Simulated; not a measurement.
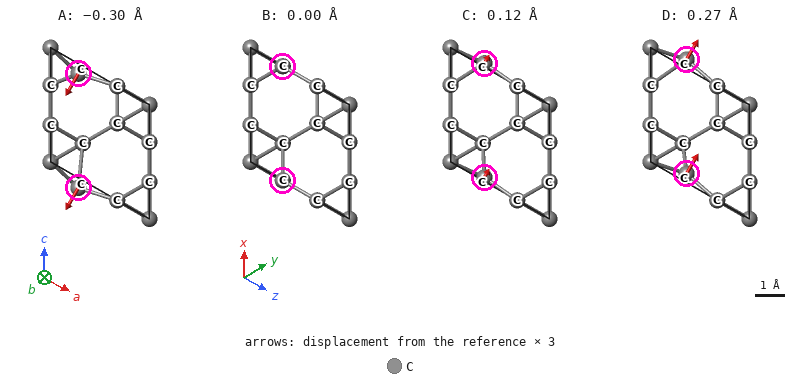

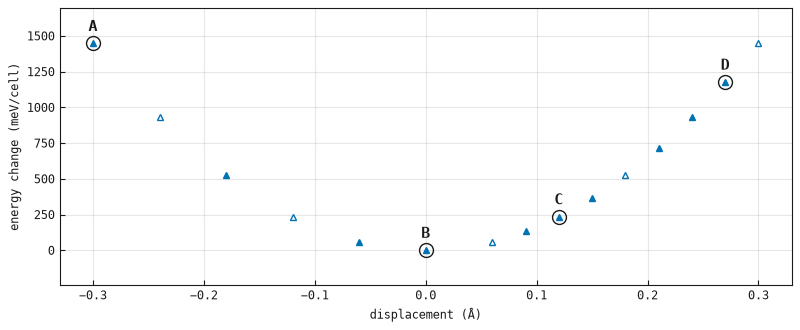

A scan of solid C (Im-3m): a C atom (one in each cell of 8 atoms) is moved along Cartesian [1 1 0], all else fixed. The lettered frames are marked on the plot. Hollow markers are points alike by symmetry, not computed again. The picture is a ball-and-stick view of the cell of the calculation, seen along the b axis. The ringed atoms are those of the scanned coordinate. Red arrows: displacements from the reference.

Theory: DFT r2SCAN, scalar-relativistic, plane waves, PAW. (plane-wave cutoff 500 eV; k-point mesh 8 × 8 × 8; occupations gaussian; smearing width 0.05 eV; no spin polarisation). Energies (free energies at the smearing named) are counted from the relaxed crystal.

### What does the scan show?

The lowest computed point lies at the displacement 0.00 Å (0 meV/cell). At the ends of the scan the energy is 1447 meV/cell (−0.30 Å) and 1447 meV/cell (0.30 Å). A fit over the points gives a curvature at zero of about 33 eV/Å². The well is symmetric. At the highest point the shortest interatomic distance is 1.39 Å, against 1.47 Å in the reference. The distortion takes the space group from Im-3m to P1.

The computed points:

```tsv
displacement (Å)	energy change (meV/cell)
−0.30	1447
−0.24	932
−0.18	527
−0.12	235
−0.06	59
0.00	0
0.06	59
0.09	132
0.12	235
0.15	367
0.18	527
0.21	716
0.24	932
0.27	1177
0.30	1447
```

Points that are alike by symmetry were computed once.

Run times: 10 of the runs behind this (r2SCAN single point; inputs of 8 atoms) took 2.4 to 50 s of wall time each (median 35 s), on 2 threads of Arm Neoverse V2. Launch command: `dft run input.yaml --threads 2 --pin off --max-ram 5120MiB --backend cpu --events-out ev --progress --plain --runs-dir out`. The hosts were shared with other jobs. The program was a development build.
